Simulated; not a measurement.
Consider this structure.

```
Th Cl Cs
1.0
     7.58826    0.00000    0.00000
    -3.79413    6.57163    0.00000
     0.00000    0.00000    6.01759
Th Cl Cs
1 6 2
Direct
  0.00000 0.00000 0.00000
  0.17800 0.82200 0.25600
  0.17800 0.35600 0.25600
  0.64400 0.82200 0.25600
  0.82200 0.17800 0.74400
  0.35600 0.17800 0.74400
  0.82200 0.64400 0.74400
  0.33333 0.66667 0.75000
  0.66667 0.33333 0.25000
```

Question: Interpret the file: composition, symmetry and coordination.

Answer: The formula is Cs2ThCl6. It belongs to space group P-3m1 (No. 164) and has a primitive hexagonal lattice. Content of the cell: 2 Cs, 1 Th, 6 Cl (Z = 1). The Th atoms are each bonded to six Cl in an octahedral arrangement at 2.80 Å. Cl is coordinated by four Cs and one Th in a distorted square pyramidal arrangement (3.61 to 3.80 Å to Cs, 2.80 Å to Th). Cs is linked to twelve Cl in an anticuboctahedral arrangement at 3.61 to 3.80 Å. With all bonds counted the structure is a three-dimensional framework. Leaving out the bonds to Cs, what remains is separate ThCl6 groups.

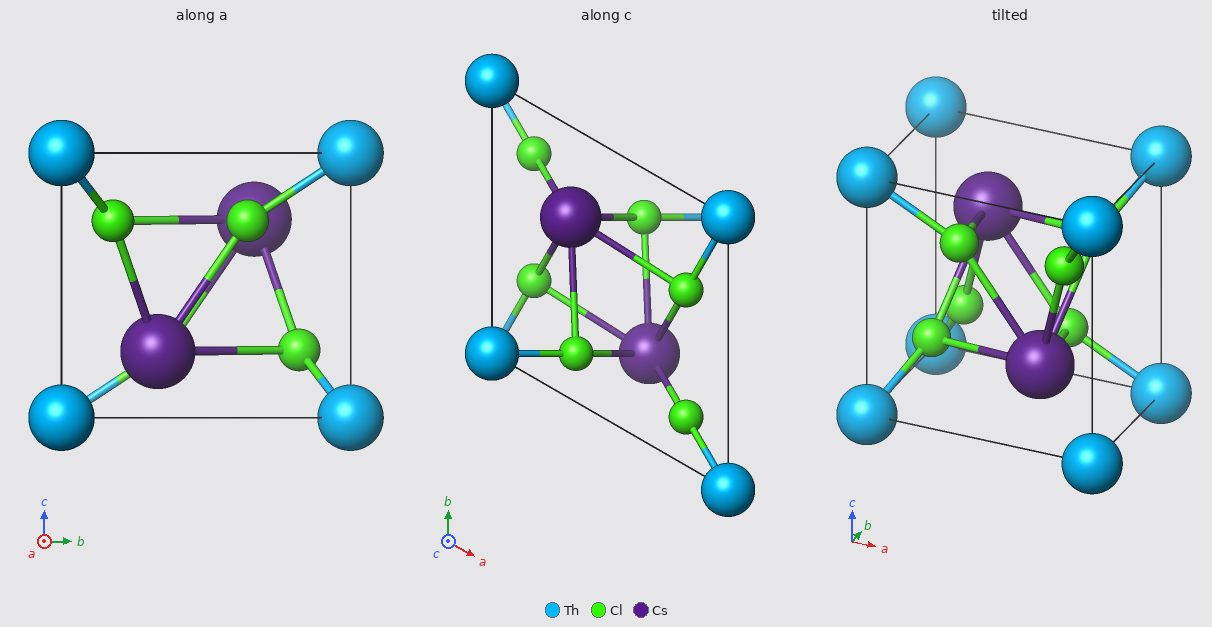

View along the a axis, along the c axis and slightly off an axis, drawn as a ball-and-stick model. Atoms at the boundary of the conventional unit cell (the box) are drawn once for each face, edge or corner they touch.

Where the cell comes from: a structure as deposited in the Crystallography Open Database, scaled to 99.0 % of the listed volume. No relaxation was applied. It was the input of a calculation with the program.

At this level of theory the cell isn't at rest (force components up to 1.0 eV/Å), so its distances can differ from those at equilibrium, the more so the softer the solid.

Cost: the run behind this (9 atoms in its input) took 97 s (wall time) on one thread (processor not recorded). The program was a development build.
